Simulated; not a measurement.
Ti₃O₅

```
Ti O
1.0
    10.42386    0.00000   -0.09860
     0.00000    5.14862    0.00000
    -2.84119    0.00000    6.87112
Ti O
12 20
Cartesian
  3.0910 2.6272 1.9274
  8.3029 0.0529 1.8781
  0.7004 0.0529 1.4589
  5.9123 2.6272 1.4096
  -0.7202 5.0957 4.8944
  4.4917 2.5214 4.8451
  1.6704 2.5214 5.3630
  6.8823 5.0957 5.3137
  0.0000 2.5743 0.0000
  5.2119 0.0000 -0.0493
  -1.4206 2.5743 3.4356
  3.7913 0.0000 3.3863
  1.5145 3.3822 1.0951
  6.7264 0.8079 1.0458
  2.2769 0.8079 2.2912
  7.4888 3.3822 2.2419
  0.8563 4.3408 5.7268
  6.0682 1.7664 5.6775
  0.0939 1.7664 4.5306
  5.3058 4.3408 4.4813
  -1.8783 0.7999 6.4668
  3.3337 3.3742 6.4175
  2.8284 3.3742 3.7906
  8.0403 0.7999 3.7413
  4.2490 1.7744 0.3550
  9.4609 4.3487 0.3057
  -0.4577 4.3487 3.0313
  4.7543 1.7744 2.9820
  -2.1309 3.5758 5.1533
  3.0810 1.0015 5.1040
  -0.7103 1.5728 1.7178
  4.5016 4.1471 1.6685
```

Space group C2/c; changed on purpose from its base cell (volume × 1.10, shape and atoms relaxed); computed pressure about −16 GPa in this cell; computed without spin polarisation.

Theory: DFT PBEsol, scalar-relativistic, plane waves, PAW.

In a PAW calculation such maps are meaningful between the atoms, not at the nuclei.

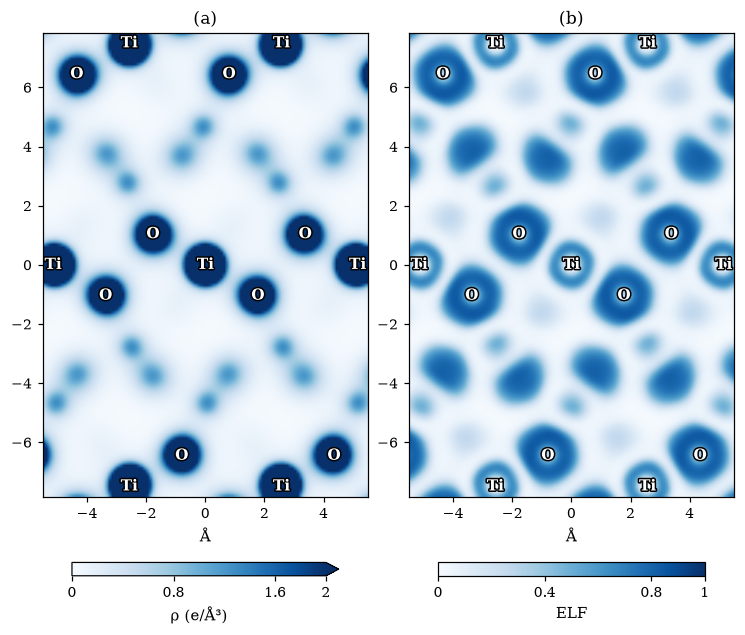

Figure 1. (a) valence electron density; (b) electron localisation function on the (101) plane of the conventional cell.

**What do the fields say about this system?**

The section cuts through Ti and O sites.
Atoms just off the plane (Ti, 0.8 Å away and O, 0.7 Å away) can leave unmarked features too.
Between the atoms the lowest density in this plane is 0.03 e/Å³.
The features right at Ti lie inside the PAW spheres, where the map follows smoothed inner orbitals and isn't to be read closely.

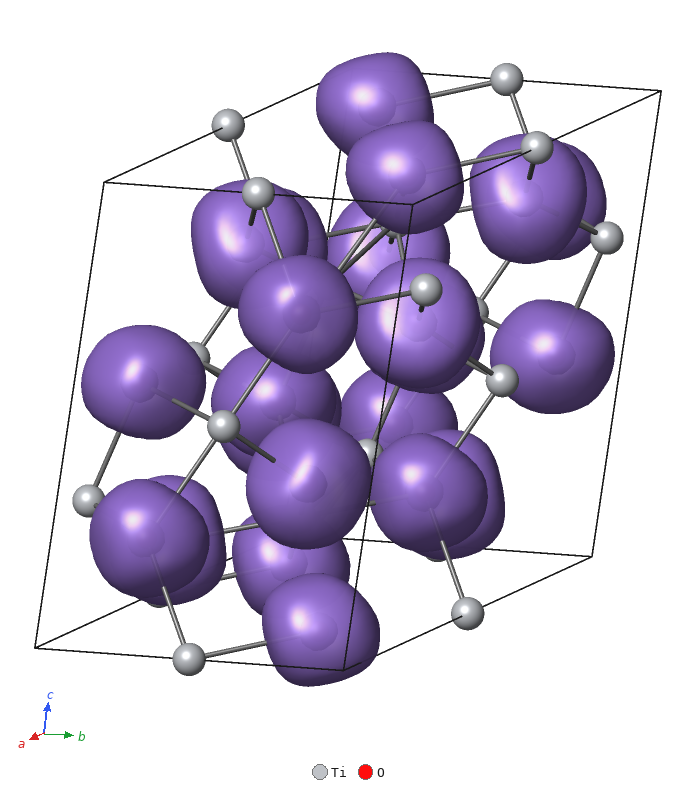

Figure 2. Isosurface of the electron localisation function at 0.6 (purple), seen slightly off an axis. Only the valence region is drawn (cores and ρ < 0.01 e/Å³ removed). Sticks mark near contacts.

**Identify the bonds, lone pairs and shells in this picture.**

The ELF exceeds this value in 20 regions wrapped around O (the valence shell of each), counted in one cell of 32 atoms. Regions shared between cells count once. Along the contacts the grid gives the following. Ti–O (1.94 Å): the ELF peaks at about 0.85 in the valence shell of O, 0.6 Å from its nucleus, and is about 0.20 at the midpoint (no shared electron pair shows on this line). Ti–Ti (2.87 Å): the ELF is about 0.15 at the midpoint: no localised pair shows between them.

**Does the calculation give a band gap?**

It has no gap at the Fermi level in this calculation; for some compounds with open d or f shells that is a failure of the functional, or of the magnetic order tried, and not a property.

Timing: the PBEsol fixed-volume relaxation behind this (16 atoms in its input) took 2.7 min on 4 threads of virtual AMD Turin (Zen 5), with a peak memory of 1.6 GiB. Command: `dft run input.yaml --threads 4 --pin off --max-ram 10240MiB --backend cpu --events-out ev --progress --plain --runs-dir out`. The host was shared, so the time is rough. The program was a development build.
